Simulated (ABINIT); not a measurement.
## Optical-spectrum calculation of WS$_{2}$ (part 2 of 2)

Continued. System: WS$_{2}$ (3 atoms in the cell). Method: Kohn-Sham DFT of a periodic cell, LDA, PseudoDojo NC SR LDA v0.4.1 standard, no spin polarisation (ABINIT 10.8.3); cutoff 816.34 eV, 12×12×12 k-mesh, fixed occupations. The structure derives from an entry of the Crystallography Open Database.

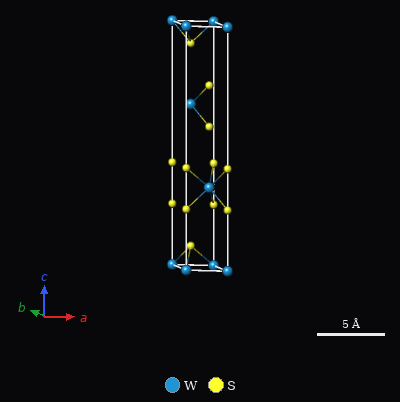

Figure 1. The structure as given in the input (ball-and-stick view of the cell 3 times as large as that of the calculation, set on its symmetry axes, seen slightly off an axis).

**The program's output, continued**
```
 Mean square residual over all n,k,spin=   43.893E-16; max=  99.118E-13
 reduced coordinates (array xred) for    3 atoms
       0.000000000000      0.000000000000      0.000000000000
       0.581000000000      0.581000000000      0.581000000000
       0.750300000000      0.750300000000      0.750300000000
 rms dE/dt=  1.0874E-01; max dE/dt=  1.3205E-01; dE/dt below (all hartree)
    1       0.132046304145      0.132046304145      0.132046304145
    2      -0.134294676378     -0.134294676378     -0.134294676378
    3       0.002248402061      0.002248402061      0.002248402061

 cartesian coordinates (angstrom) at end:
    1      0.00000000000000     0.00000000000000     0.00000000000000
    2     -0.00000000000000     0.00000000037343    10.74268999979538
    3      0.00000000000000     0.00000000048224    13.87304699973575

 cartesian forces (hartree/bohr) at end:
    1      0.00000000000000    -0.00000000000000    -0.01133735364470
    2     -0.00000000000000     0.00000000000000     0.01153039818814
    3     -0.00000000000000    -0.00000000000000    -0.00019304454344
 frms,max,avg= 5.3905569E-03 1.1530398E-02   0.000E+00  0.000E+00 -8.537E-10 h/b

 cartesian forces (eV/Angstrom) at end:
    1      0.00000000000000    -0.00000000000000    -0.58299016451601
    2     -0.00000000000000     0.00000000000000     0.59291691406147
    3     -0.00000000000000    -0.00000000000000    -0.00992674954546
 frms,max,avg= 2.7719358E-01 5.9291691E-01   0.000E+00  0.000E+00 -4.390E-08 e/A
 length scales= 12.145956366474 12.145956366474 12.145956366474 bohr
              =  6.427363309400  6.427363309400  6.427363309400 angstroms
 Fermi (or HOMO) energy (hartree) =   0.34245   Average Vxc (hartree)=  -0.42174
 Eigenvalues (hartree) for nkpt= 189  k points:
 kpt#   1, nband= 13, wtk=  0.00058, kpt=  0.0000  0.0000  0.0000 (reduced coord)
  -2.40042   -1.08691   -1.07995   -1.07995   -0.23152   -0.15739    0.06022    0.21208
   0.21208    0.25807    0.25807    0.28565    0.29674
 prteigrs : prtvol=0 or 1, do not print more k-points.

--- !EnergyTerms
iteration_state     : {dtset: 1, }
comment             : Components of total free energy in Hartree
kinetic             :  2.81501695276486E+01
hartree             :  2.57957193632160E+01
xc                  : -2.28521836170492E+01
Ewald energy        : -5.99631140339432E+01
psp_core            :  2.06776639653100E+00
local_psp           : -8.71106642683162E+01
non_local_psp       :  1.57699302365158E+01
total_energy        : -9.81423763953973E+01
total_energy_eV     : -2.67059011119360E+03
band_energy         : -9.17819521278964E+00
...

 Cartesian components of stress tensor (hartree/bohr^3)
  sigma(1 1)=  1.43144343E-04  sigma(3 2)= -2.05066693E-13
  sigma(2 2)=  1.43144341E-04  sigma(3 1)=  0.00000000E+00
  sigma(3 3)=  1.27919957E-04  sigma(2 1)=  0.00000000E+00

-Cartesian components of stress tensor (GPa)         [Pressure= -4.0621E+00 GPa]
- sigma(1 1)=  4.21145198E+00  sigma(3 2)= -6.03327042E-09
- sigma(2 2)=  4.21145192E+00  sigma(3 1)=  0.00000000E+00
- sigma(3 3)=  3.76353507E+00  sigma(2 1)=  0.00000000E+00

================================================================================
== DATASET  2 ==================================================================

--- !DatasetInfo
iteration_state: {dtset: 2, }
dimensions: {natom: 3, nkpt: 189, mband: 23, nsppol: 1, nspinor: 1, nspden: 1, mpw: 2866, }
cutoff_energies: {ecut:  30.0, pawecutdg:  -1.0, }
electrons: {nelect:   2.60000000E+01, charge:   0.00000000E+00, occopt:   1.00000000E+00, tsmear:   1.00000000E-02, }
meta: {optdriver: 0, ionmov: 0, optcell: 0, iscf: -2, paral_kgb: 0, }
...

 mkfilename : getden/=0, take file _DEN from output of DATASET   1.

 Exchange-correlation functional for the present dataset will be:
  LDA: Perdew-Wang 92 LSD fit to Ceperley-Alder data - ixc=7
  J.P.Perdew and Y.Wang, PRB 45, 13244 (1992)

 Real(R)+Recip(G) space primitive vectors, cartesian coordinates (Bohr,Bohr^-1):
 R(1)=  2.9838776  1.7227425 11.6470120  G(1)=  0.1675672  0.0967450  0.0286196
 R(2)= -2.9838776  1.7227425 11.6470120  G(2)= -0.1675672  0.0967450  0.0286196
 R(3)=  0.0000000 -3.4454850 11.6470120  G(3)=  0.0000000 -0.1934899  0.0286196
 Unit cell volume ucvol=  3.5922549E+02 bohr^3
 Angles (23,13,12)=  2.84426739E+01  2.84426739E+01  2.84426739E+01 degrees

 getcut: wavevector=  0.0000  0.0000  0.0000  ngfft=  60  60  60
         ecut(hartree)=     30.000   => boxcut(ratio)=   2.00448
--------------------------------------------------------------------------------

================================================================================
 Non-SCF case, kpt    1 (  0.00000  0.00000  0.00000), residuals and eigenvalues=
  5.83E-13  1.28E-13  2.61E-13  8.24E-13  5.80E-13  4.40E-13  7.21E-13  2.25E-13
  2.48E-13  3.73E-13  6.33E-13  5.19E-13  5.44E-13  4.91E-13  6.10E-13  5.68E-13
  4.70E-13  4.80E-13  6.04E-13  5.51E-12  3.73E-10  2.10E-08  3.93E-06
 -2.4004E+00 -1.0869E+00 -1.0800E+00 -1.0800E+00 -2.3152E-01 -1.5739E-01
  6.0221E-02  2.1208E-01  2.1208E-01  2.5807E-01  2.5807E-01  2.8565E-01
  2.9674E-01  4.2201E-01  4.2201E-01  4.3527E-01  4.3527E-01  5.1150E-01
  6.2424E-01  6.4774E-01  7.0524E-01  7.0524E-01  7.7553E-01
 prteigrs : prtvol=0 or 1, do not print more k-points.

--- !ResultsGS
iteration_state: {dtset: 2, }
comment   : Summary of ground state results
lattice_vectors:
- [  2.9838776,   1.7227425,  11.6470120, ]
- [ -2.9838776,   1.7227425,  11.6470120, ]
- [  0.0000000,  -3.4454850,  11.6470120, ]
lattice_lengths: [  12.14596,   12.14596,   12.14596, ]
lattice_angles: [ 28.443,  28.443,  28.443, ] # degrees, (23, 13, 12)
lattice_volume:   3.5922549E+02
convergence: {deltae:  0.000E+00, res2:  0.000E+00, residm:  9.993E-13, diffor:  0.000E+00, }
etotal    :  -9.81423764E+01
entropy   :   0.00000000E+00
fermie    :   3.42450184E-01
cartesian_stress_tensor: null
pressure_GPa: null
xred      :
- [  0.0000E+00,   0.0000E+00,   0.0000E+00,  W]
- [  5.8100E-01,   5.8100E-01,   5.8100E-01,  S]
- [  7.5030E-01,   7.5030E-01,   7.5030E-01,  S]
cartesian_forces: null
force_length_stats: {min: null, max: null, mean: null, }
...

 Integrated electronic density in atomic spheres:
 ------------------------------------------------
 Atom  Sphere_radius  Integrated_density
    1        2.00000         10.18514249
    2        2.00000          3.94403428
    3        2.00000          3.96788864
================================================================================

 ----iterations are completed or convergence reached----

 Mean square residual over all n,k,spin=   54.202E-14; max=  99.931E-14
 reduced coordinates (array xred) for    3 atoms
       0.000000000000      0.000000000000      0.000000000000
       0.581000000000      0.581000000000      0.581000000000
       0.750300000000      0.750300000000      0.750300000000

 cartesian coordinates (angstrom) at end:
    1      0.00000000000000     0.00000000000000     0.00000000000000
    2     -0.00000000000000     0.00000000037343    10.74268999979538
    3      0.00000000000000     0.00000000048224    13.87304699973575
 length scales= 12.145956366474 12.145956366474 12.145956366474 bohr
              =  6.427363309400  6.427363309400  6.427363309400 angstroms
 Eigenvalues (hartree) for nkpt= 189  k points:
 kpt#   1, nband= 23, wtk=  0.00058, kpt=  0.0000  0.0000  0.0000 (reduced coord)
  -2.40042   -1.08691   -1.07995   -1.07995   -0.23152   -0.15739    0.06022    0.21208
   0.21208    0.25807    0.25807    0.28565    0.29674    0.42201    0.42201    0.43527
   0.43527    0.51150    0.62424    0.64774    0.70524    0.70524    0.77553
 prteigrs : prtvol=0 or 1, do not print more k-points.

================================================================================
== DATASET  3 ==================================================================

--- !DatasetInfo
iteration_state: {dtset: 3, }
dimensions: {natom: 3, nkpt: 189, mband: 19, nsppol: 1, nspinor: 1, nspden: 1, mpw: 2866, }
cutoff_energies: {ecut:  30.0, pawecutdg:  -1.0, }
electrons: {nelect:   2.60000000E+01, charge:   0.00000000E+00, occopt:   1.00000000E+00, tsmear:   1.00000000E-02, }
meta: {optdriver: 8, wfk_task: 7, }
...

 mkfilename : getwfk/=0, take file _WFK from output of DATASET   2.

 Exchange-correlation functional for the present dataset will be:
  LDA: Perdew-Wang 92 LSD fit to Ceperley-Alder data - ixc=7
  J.P.Perdew and Y.Wang, PRB 45, 13244 (1992)

--------------------------------------------------------------------------------

 Computation of velocity matrix elements (DDK)

 Parameters extracted from the Abinit header:
    ecut:     30.0
    nkpt:    1728
    mband:   23
    nsppol:  1
    nspinor: 1
    useylm:  0
    inclvkb: 2
    bmin: 1, bmax: 23
    Computing diagonal and off-diagonal matrix elements
    Between band index bmin: 1, bmax: 23

== END DATASET(S) ==============================================================
================================================================================

 -outvars: echo values of variables after computation  --------
            acell      1.2145956366E+01  1.2145956366E+01  1.2145956366E+01 Bohr
           etotal1    -9.8142376395E+01
           etotal3     0.0000000000E+00
            fcart1     4.8254122184E-18 -1.3851123514E-18 -1.1337353645E-02
                      -4.1100332860E-18  3.7351527998E-18  1.1530398188E-02
                      -7.1537893237E-19 -2.3500404484E-18 -1.9304454344E-04
            fcart3     0.0000000000E+00  0.0000000000E+00  0.0000000000E+00
                       0.0000000000E+00  0.0000000000E+00  0.0000000000E+00
                       0.0000000000E+00  0.0000000000E+00  0.0000000000E+00
            rprim      2.4566839060E-01  1.4183671150E-01  9.5892095040E-01
                      -2.4566839060E-01  1.4183671150E-01  9.5892095040E-01
                       0.0000000000E+00 -2.8367342290E-01  9.5892095040E-01
           strten1     1.4314434328E-04  1.4314434142E-04  1.2791995699E-04
                      -2.0506669348E-13  0.0000000000E+00  0.0000000000E+00
           strten3     0.0000000000E+00  0.0000000000E+00  0.0000000000E+00
                       0.0000000000E+00  0.0000000000E+00  0.0000000000E+00
           xangst      0.0000000000E+00  0.0000000000E+00  0.0000000000E+00
                      -1.5194780938E-16  3.7342966623E-10  1.0742690000E+01
                       9.2771436933E-17  4.8224490253E-10  1.3873047000E+01
             xred      0.0000000000E+00  0.0000000000E+00  0.0000000000E+00
                       5.8100000000E-01  5.8100000000E-01  5.8100000000E-01
                       7.5030000000E-01  7.5030000000E-01  7.5030000000E-01
 Calculation completed.
```

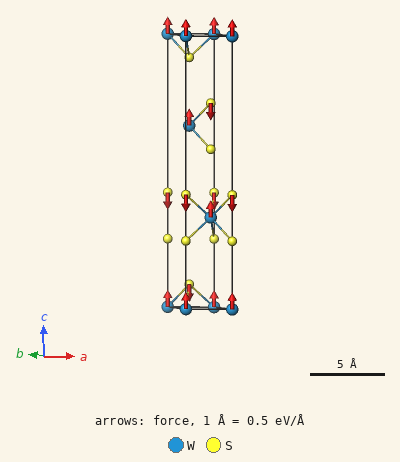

Figure 2. Forces on the atoms as red arrows (ball-and-stick view of the cell 3 times as large as that of the calculation, set on its symmetry axes, seen at an oblique angle); the smallest are left out. The largest act on S2 (0.59 eV/Å); W1 (0.58 eV/Å). Atoms are counted from 1 in the order of the input and aren't labelled in the picture. The geometry is not a stationary point of this energy.

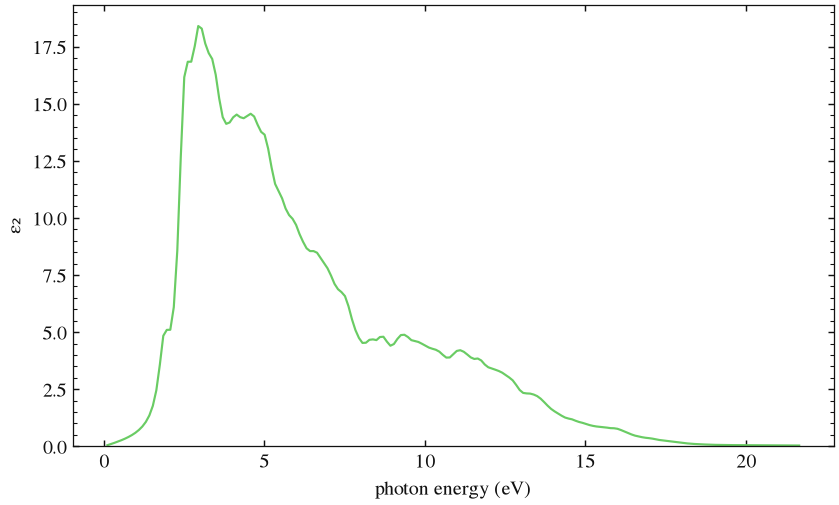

Figure 3. Imaginary part of the dielectric function (first component that the program prints). The highest peak, 18.4, lies at 2.94 eV.

The run was set up as follows.

**Input**
```
# Datasets
ndtset 3

# Pseudopotentials
pp_dirpath "./"
pseudos "W.upf, S.upf"

# Structure
acell 6.4273633094 6.4273633094 6.4273633094 Angstrom
rprim
     0.2456683906     0.1418367115     0.9589209504
    -0.2456683906     0.1418367115     0.9589209504
     0.0000000000    -0.2836734229     0.9589209504
ntypat 2
znucl 74 16
natom 3
typat 1 2 2
xred
            0.0            0.0            0.0
   0.5810000000   0.5810000000   0.5810000000
   0.7503000000   0.7503000000   0.7503000000

# Plane-wave basis
ecut 30.0

# k points
ngkpt 12 12 12
nshiftk 1
shiftk 0.0 0.0 0.0
istwfk *1

# Exchange and correlation
ixc 7

# Bands and occupations
occopt 1

# SCF cycle
nstep 80
diemac 6.0

# Output
iomode 3
prteig 0
prtebands 0

# Dataset 1: ground state
nband1 13
tolvrs1 1.0e-12
prtden1 1
prtwf1 0
kptopt1 1

# Dataset 2: empty bands at fixed density
iscf2 -2
getden2 1
nband2 23
nbdbuf2 4
tolwfr2 1.0e-12
nstep2 120
prtden2 0
kptopt2 1

# Dataset 3: wave functions and velocity matrix elements in the full zone
optdriver3 8
wfk_task3 "wfk_optics_fullbz"
getwfk3 2
nband3 19
kptopt3 1
prtevk3 1
inclvkb3 2
```

**File optic.abi**
```
&FILES
 ddkfile_1 = 'runo_DS3_1_EVK.nc',
 ddkfile_2 = 'runo_DS3_2_EVK.nc',
 ddkfile_3 = 'runo_DS3_3_EVK.nc',
 wfkfile = 'runo_DS3_WFK.nc'
/
&PARAMETERS
 broadening = 0.007350,
 domega = 0.002,
 maxomega = 0.8,
 scissor = 0.000000,
 tolerance = 0.002
/
&COMPUTATIONS
 num_lin_comp = 2,
 lin_comp = 11,33,
 num_nonlin_comp = 2,
 nonlin_comp = 333,311
/
```

Command:
```bash
abinit run.abi > log 2>&1
optic optic.abi > optic.log 2>&1
```

**Key numbers**

| quantity | value |
| --- | --- |
| outcome | converged |
| space group (tolerance 0.01 Å) | R3m (160) |
| electrons treated | 26 |
| free energy | −2670.5901 eV |
| Fermi energy of the self-consistent step | 9.319 eV |
| pressure | −4.06 GPa |
| largest force (length of the vector) | 0.593 eV/Å |
| hardware | 1 thread of Arm Neoverse V1, 24 GiB of memory available, shared host |

**Remarks**

Spin–orbit coupling is left out, which matters for W.
